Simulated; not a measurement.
Ga₈P₇ (cell with a defect)

```yaml
crystal:
  lattice:
    - [1.94055, -3.36113, 6.39383]
    - [1.94055, -3.36113, -6.39383]
    - [3.88110, 6.72226, 0.00000]
  atoms:
    - { symbol: Ga, position: [0.91894, 0.41673, 0.33567] }
    - { symbol: Ga, position: [0.42391, 0.90819, 0.33210] }
    - { symbol: Ga, position: [0.91701, 0.41907, 0.83366] }
    - { symbol: Ga, position: [0.41460, 0.91666, 0.83366] }
    - { symbol: Ga, position: [0.82675, 0.83093, 0.17162] }
    - { symbol: Ga, position: [0.34070, 0.34487, 0.17162] }
    - { symbol: Ga, position: [0.82269, 0.83305, 0.65575] }
    - { symbol: Ga, position: [0.33390, 0.33122, 0.66511] }
    - { symbol: P, position: [0.10422, 0.22937, 0.33359] }
    - { symbol: P, position: [0.10308, 0.23013, 0.83165] }
    - { symbol: P, position: [0.60151, 0.72857, 0.83165] }
    - { symbol: P, position: [0.52255, 0.14634, 0.16984] }
    - { symbol: P, position: [0.02350, 0.64729, 0.16984] }
    - { symbol: P, position: [0.52265, 0.14248, 0.66513] }
    - { symbol: P, position: [0.01629, 0.64946, 0.66575] }
```

Computed without spin polarisation.

Computed with DFT PBE, scalar-relativistic, plane waves, PAW.

### Predict the valence pseudo-density and electron localisation function between the atoms.

Ga–P (2.43 Å): the density is about 0.48 e/Å³ at the midpoint; the ELF peaks at about 0.90 in the valence shell of P, 0.8 Å from its nucleus, and is about 0.75 at the midpoint.

### Does the calculation give a band gap?

It has no gap at the Fermi level at this level of theory.

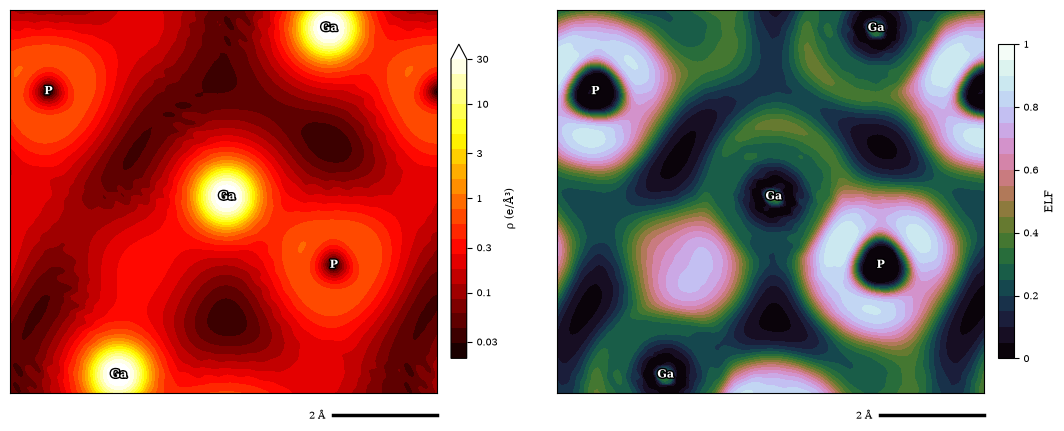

Computed valence pseudo-density and electron localisation function on the (001) plane of the calculation cell, in this order. 

Timing: the PBE relaxation behind this (15 atoms in its input) needed 96 s of wall time on 4 threads of Arm Neoverse V2, with a peak memory of 1.2 GiB. Command: `dft run input.yaml --threads 4 --pin off --max-ram 9216MiB --backend cpu --events-out ev --progress --plain --runs-dir out`. The host was shared with other jobs. The program was a development build.
